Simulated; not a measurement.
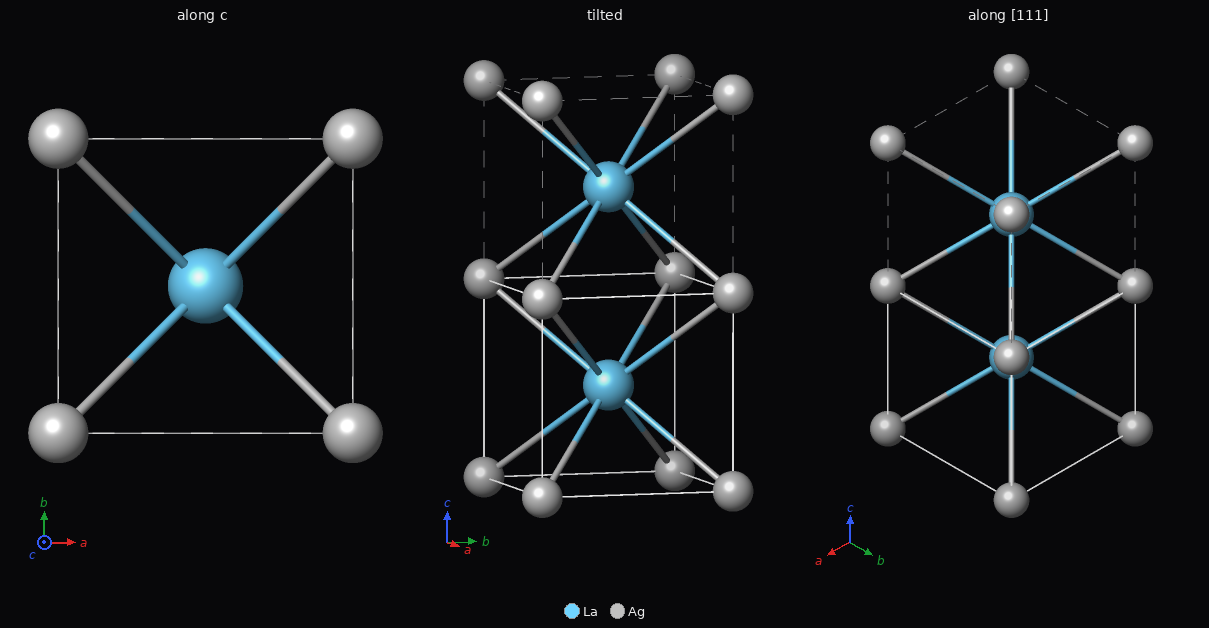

Crystal structure, ball-and-stick style, seen along the c axis, slightly off an axis and along [111]. The solid box is one conventional unit cell, and 1×1×2 cells are shown. Cell: a = 3.834 Å, b = 3.834 Å, c = 3.834 Å, α = 90.00°, β = 90.00°, γ = 90.00°.

- Formula: LaAg.
- The atoms follow space group Pm-3m (No. 221); the Bravais lattice is primitive cubic.
- It belongs to the family called caesium chloride (CsCl, B2) type.
- The cell comprises 1 formula unit: 1 La, 1 Ag.
- The coordination shell of La holds eight Ag in a cubic arrangement at about 3.3 Å. The neighbours of Ag are eight La in a cubic arrangement at about 3.3 Å.
- The bonds build a three-dimensional framework.

Source of the structure: a structure as deposited in the Crystallography Open Database. The cell was then strained or its atoms displaced on purpose. It was run through an electronic-structure code as a DFT input.

The run behind this (2 atoms in its input) needed 9.5 s (wall time) on one thread of Intel Xeon 6975P-C (Granite Rapids), with a peak memory of 0.37 GiB. The host was shared, so the time is rough. The program was a development build.
